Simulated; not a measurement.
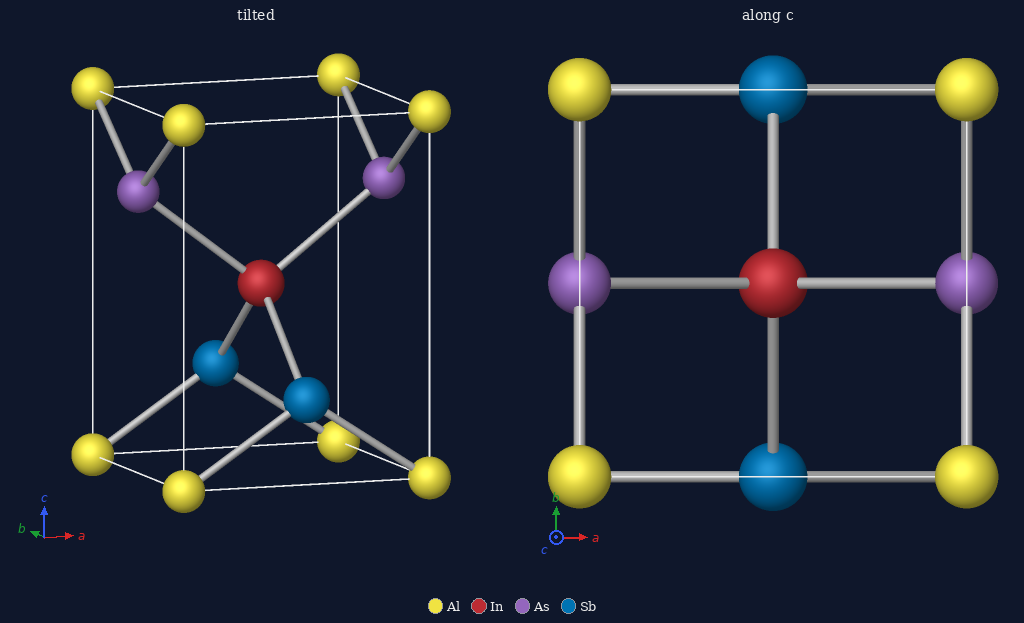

This ball-and-stick model is shown slightly off an axis and along the c axis. The edges of the conventional unit cell are marked.

Determine the stoichiometry.

Answer. AlInSbAs. The cell holds 1 Al, 1 In, 1 Sb, 1 As, counting shared atoms by their share.

Which of the 230 space groups is it?

Answer. Pmm2 (No. 25), with Al on 1a, In on 1d, As on 1b and Sb on 1c.

Give the coordination environment of In.

Answer. Two As and two Sb in a tetrahedral arrangement.

The initial geometry was a structure listed in the Materials Project, with elements exchanged, so it need not be a known form of the compound. Earlier steps of the study, as a rule a relaxation of our own, may have changed the cell and positions, so they can lie some per cent off the listed ones. It was set up as input for a calculation with the program.

Run time: the PBEsol cell relaxation behind this (8 atoms in its input) was stopped at its time limit after 4.7 min of wall time on one thread of AMD EPYC (Zen 3), with a peak memory of 0.8 GiB. The host was shared, and the program was a development build.
